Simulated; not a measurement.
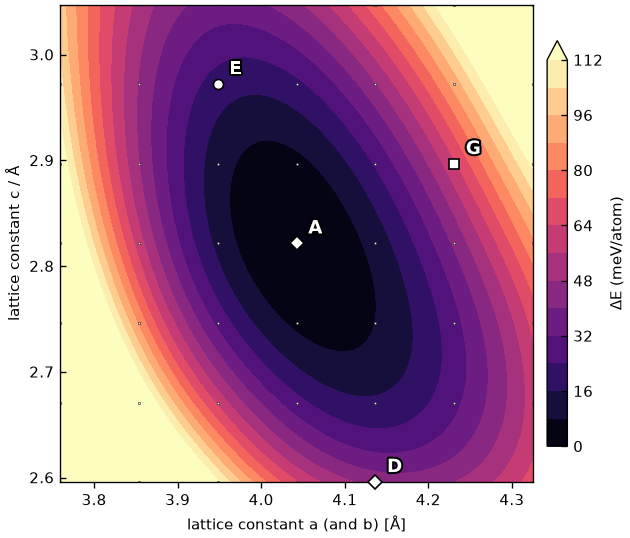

Al2Cu (P4/mmm, No. 123; 3 atoms in the cell). 
- The energy is mapped over the lattice constants a and c of the conventional cell.
- First axis: lattice constant a (and b). Second axis: lattice constant c.
- Nothing is relaxed (symmetry fixes all fractional coordinates).
- The grid has 7 × 7 points.
- Energies are in meV/atom, from the lowest grid point.
- Theory: DFT LDA, scalar-relativistic, plane waves, PAW. Settings: cutoff 520 eV, k-mesh 10×10×14 in the order of the run's cell vectors, gaussian smearing 0.15 eV, no spin polarisation.

In the figure: filled contours, dots at the grid points, one colour for all values above the top of the scale, lettered points. Between grid points the surface is interpolated.

Is D the lowest point of the computed grid?

Answer. No. D lies 45 meV/atom above the lowest grid point, which is at lattice constant a (and b) = 4.042 Å, lattice constant c = 2.821 Å.

What kind of point is each of A, G: minimum, saddle, maximum or slope?

Answer. A: minimum; G: on a slope. (In these two coordinates alone; a stationary point may lie a little off the grid point.)

Rank the lettered points by energy, lowest first.

Answer. A (0 meV/atom), E (21 meV/atom), D (45 meV/atom), G (62 meV/atom).

PAW datasets: the set soft_1.

Timing: a run of the calculation behind this (3 atoms in its input) took 8.8 min on 2 threads of Arm Neoverse N1. Command: `dft run input.yaml --threads 2 --pin off --max-ram 4096MiB --backend cpu --events-out ev --progress --plain --runs-dir out`. The host was shared with other jobs. The program was a development build.
